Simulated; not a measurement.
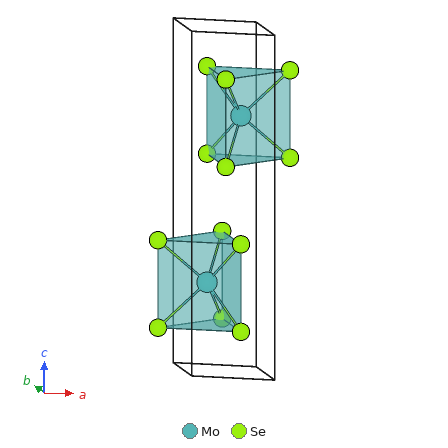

System: a slab cut from MoSe₂ (slab content Mo₈Se₁₆), space group P6_3/mmc (No. 194). The picture shows the bulk cell.

The given structure:
```yaml
crystal:
  lattice:
    - [3.26933, 0.00000, 0.00000]
    - [-1.63467, 2.83132, 0.00000]
    - [0.00000, 0.00000, 13.10920]
  atoms:
    - { symbol: Mo, position: [0.33333, 0.66667, 0.25000] }
    - { symbol: Mo, position: [0.66667, 0.33333, 0.75000] }
    - { symbol: Se, position: [0.33333, 0.66667, 0.62304] }
    - { symbol: Se, position: [0.66667, 0.33333, 0.12304] }
    - { symbol: Se, position: [0.33333, 0.66667, 0.87696] }
    - { symbol: Se, position: [0.66667, 0.33333, 0.37696] }
```

How it was computed, with an electronic-structure code: spacing and rumpling of the atomic planes of a slab cut from the relaxed bulk cell along the Miller plane (conventional indices), bottom to top, after all atoms relax, plane waves with PAW datasets, Γ-centred k mesh. Level: PBEsol, no spin polarisation.

- space group in which the indices count: 194
- Miller index h: 1
- Miller index k: 0
- Miller index l: 0
- top plane: MoSe2
- bottom plane: MoSe2
- planes: 8
- surface cell: (1, 1)
- slab thickness as cut: 9.44 Å
- vacuum: 15 Å
- surface area: 42.86 Å²
- surface a: 3.269 Å
- surface b: 13.11 Å
- surface angle: 90 °
- slab atoms: 24
- wave cutoff: 420 eV
- k mesh: 8×2×1
- occupations: Gaussian
- smearing width: 0.05 eV
- boundary: dipole corrected

What does the calculation give for the spacing change of each pair of planes? The cases: 1–2; 2–3; 3–4; 4–5; 5–6; 6–7; 7–8.

The least value, −0.208 Å, is that of 1–2 and 7–8, and the largest, 0.066 Å, that of 2–3 and 6–7. In rising order: 1–2 (−0.208), 7–8 (−0.208), 3–4 (−0.009), 5–6 (−0.009), 4–5 (0.050), 2–3 (0.066), 6–7 (0.066), in Å. The spacing to next, in Å, is 0.736 for 1–2, 1.953 for 2–3, 0.934 for 3–4, 1.938 for 4–5, 0.934 for 5–6, 1.953 for 6–7 and 0.736 for 7–8.

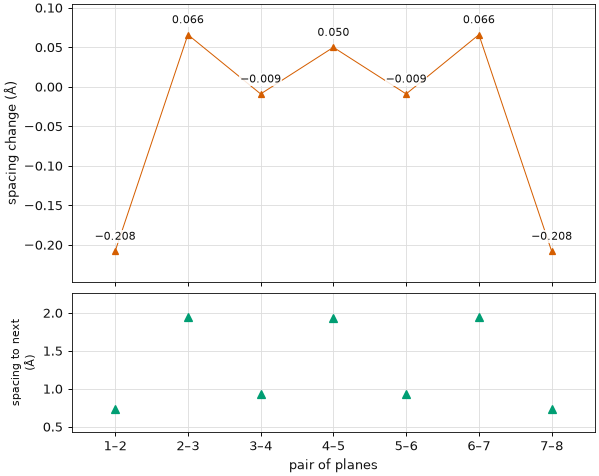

Keep in mind: a crossing between the sampled k points may be missed; xc potential rough in thin density.

Wall time of the runs: PBEsol cell relaxation (6 atoms), 14 s on 2 threads; PBEsol single point (2 runs, 6 to 24 atoms), 9.3 s to 3.2 min each on 2 to 4 threads; PBEsol relaxation (24 atoms), 25 min on 4 threads. They ran on Intel Xeon 6975P-C (Granite Rapids) or Intel Xeon at 2.5 GHz (Skylake/Cascade Lake). Launch command of the longest: `dft run input.yaml --threads 4 --pin off --max-ram 10240MiB --backend cpu --events-out ev --progress --plain --runs-dir out`. The times give a sense of scale, and aren't a controlled comparison. The hosts were shared with other jobs. The program was a development build.
